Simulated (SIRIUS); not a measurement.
## Energy of SrC2 along an even scaling of the cell

System: SrC2 (I4/mmm, 3 atoms in the cell).
Method: Kohn-Sham DFT of a periodic cell, PBEsol, dojo-sr-pbesol-0.4.1-standard, no spin polarisation (SIRIUS 7.12.0).

The 7 runs differ only in the geometry, by an even scaling of the cell at fixed fractional positions. The structure derives from an entry of the Crystallography Open Database.

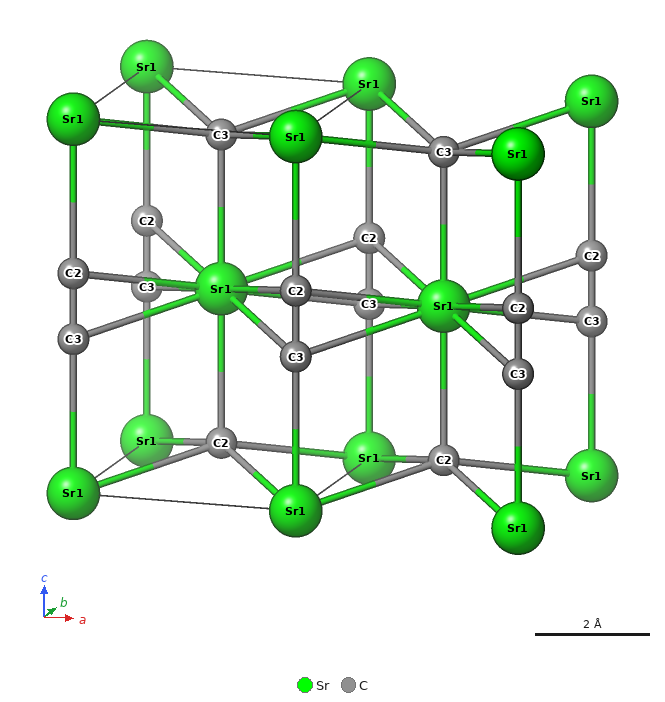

Figure 1. The structure of run 4 (ball-and-stick view of the cell 2 times as large as that of the calculation, set on its symmetry axes, repeated 2 × 1 × 1, seen slightly off an axis; atoms are numbered from 1 in the order of the input). An atom can appear more than once, as a periodic image.

## Input of run 4
```
{
  "control": {
    "processing_unit": "cpu",
    "verbosity": 2,
    "num_bands_to_print": 16,
    "print_forces": true,
    "print_stress": true
  },
  "parameters": {
    "electronic_structure_method": "pseudopotential",
    "xc_functionals": ["XC_GGA_X_PBE_SOL", "XC_GGA_C_PBE_SOL"],
    "gk_cutoff": 9.1,
    "pw_cutoff": 18.2,
    "ngridk": [9, 9, 9],
    "shiftk": [0, 0, 0],
    "smearing": "fermi_dirac",
    "smearing_width": 0.0018374661,
    "num_bands": 16,
    "num_mag_dims": 0,
    "num_dft_iter": 100,
    "energy_tol": 1e-08,
    "density_tol": 1e-06
  },
  "iterative_solver": {
    "type": "davidson",
    "min_tolerance": 1e-10
  },
  "mixer": {
    "type": "anderson",
    "beta": 0.7,
    "max_history": 8
  },
  "settings": {
    "tol_ne": 1e-10,
    "pseudo_grid_cutoff": 6.5
  },
  "unit_cell": {
    "lattice_vectors": [
      [-0.461049493565, 0.461049493565, 0.758199662995],
      [0.461049493565, -0.461049493565, 0.758199662995],
      [0.461049493565, 0.461049493565, -0.758199662995]
    ],
    "lattice_vectors_scale": 8.431741389,
    "atom_coordinate_units": "lattice",
    "atom_types": ["Sr", "C"],
    "atom_files": {
      "C": "C.json",
      "Sr": "Sr.json"
    },
    "atoms": {
      "Sr": [
        [0.0, 0.0, 0.0]
      ],
      "C": [
        [0.588, 0.588, 0.0],
        [0.412, 0.412, 0.0]
      ]
    }
  }
}
```

Command:
```bash
upf_to_json C.upf
upf_to_json Sr.upf
OMP_NUM_THREADS=4 sirius.scf --input=sirius.json --output=out.json --task=0
```

Lattice vectors (Å) and fractional positions of run 4:
```
  -2.057150    2.057150    3.383000
   2.057150   -2.057150    3.383000
   2.057150    2.057150   -3.383000
Sr  0.000000  0.000000  0.000000
C   0.588000  0.588000 -0.000000
C   0.412000  0.412000 -0.000000
```

Run 5 has the same physical settings and fractional positions; its lattice vectors (Å) are:
```
  -2.070774    2.070774    3.405405
   2.070774   -2.070774    3.405405
   2.070774    2.070774   -3.405405
```

## Results, with one run withheld

| run | volume per atom (Å³) | free energy per atom, from the lowest run given (meV) | pressure (GPa) | gap on the mesh (eV) |
| --- | --- | --- | --- | --- |
| 1 | 17.943 | 79.00 | 11.66 | 1.74 |
| 2 | 18.325 | 53.95 | 9.31 | 1.78 |
| 3 | 18.707 | 34.24 | 7.17 | 1.81 |
| 4 | 19.089 | 19.41 | 5.23 | 1.84 |
| 5 | 19.470 | ? | ? | ? |
| 6 | 19.852 | 2.66 | 1.83 | 1.90 |
| 7 | 20.234 | 0.00 | 0.35 | 1.92 |

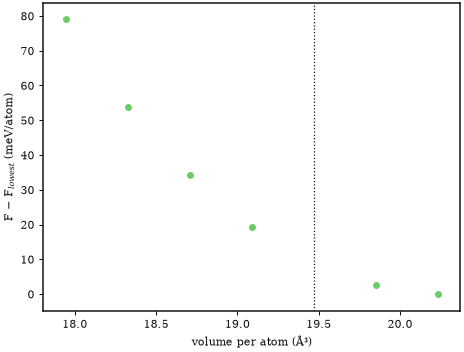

Figure 2. Free energy per atom of the runs given; the dotted line marks run 5.

What should run 5 give?

A cubic polynomial in V^(−2/3) (the Birch–Murnaghan form), fitted to the 6 runs given, misses them by at most 0.01 meV per atom. With x = V^(−2/3) − 0.14046 Å⁻², it reads F = 22.579 + 7243.2 x + 5.7501e+05 x² − 4.0839e+05 x³ (meV per atom). At run 5 it gives 9.03 meV per atom, and the run itself gives 9.01. The slope of the fit gives a pressure −dF/dV of 3.49 GPa there, and the run prints 3.45 GPa. The fit has no minimum inside this range. The gap on the mesh goes, without turning, from 1.74 eV in run 1 to 1.92 eV in run 7; run 5 has 1.87 eV. These are gaps of this functional on this mesh, which can miss the band edges; they aren't the measured gap.

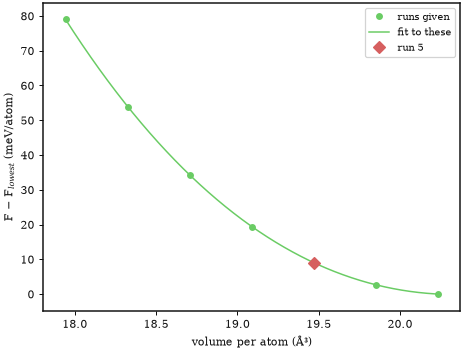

Figure 3. The fit and the withheld run.

## Some lines of the output (run 5)
```
[...]
[find] band gap (eV)                  :       1.87208381
[find] Efermi                         :       0.20042148
[find] Total energy                   :     -46.19187945 (Ha),     -92.38375889 (Ry)
[find] Free energy (E-TS)             :     -46.19187945 (Ha),     -92.38375889 (Ry)
[find] band gap (eV)                  :       1.87210142
[find] Efermi                         :       0.20042060
[find] Total energy                   :     -46.19187945 (Ha),     -92.38375890 (Ry)
[find] Free energy (E-TS)             :     -46.19187945 (Ha),     -92.38375890 (Ry)
[find] band gap (eV)                  :       1.87208521
[find] Efermi                         :       0.20042081
[find] band gap (eV)                  :       1.87206214
[find] Efermi                         :       0.20042136
[find] band gap (eV)                  :       1.87207736
[find] Efermi                         :       0.20042107
```

Run times: 7 timed runs behind this (PBEsol single point; inputs of 3 atoms) needed 52 to 75 s of wall time each (median 67 s), on 4 threads of Intel Xeon Platinum 8375C (Ice Lake). The hosts were shared with other jobs.
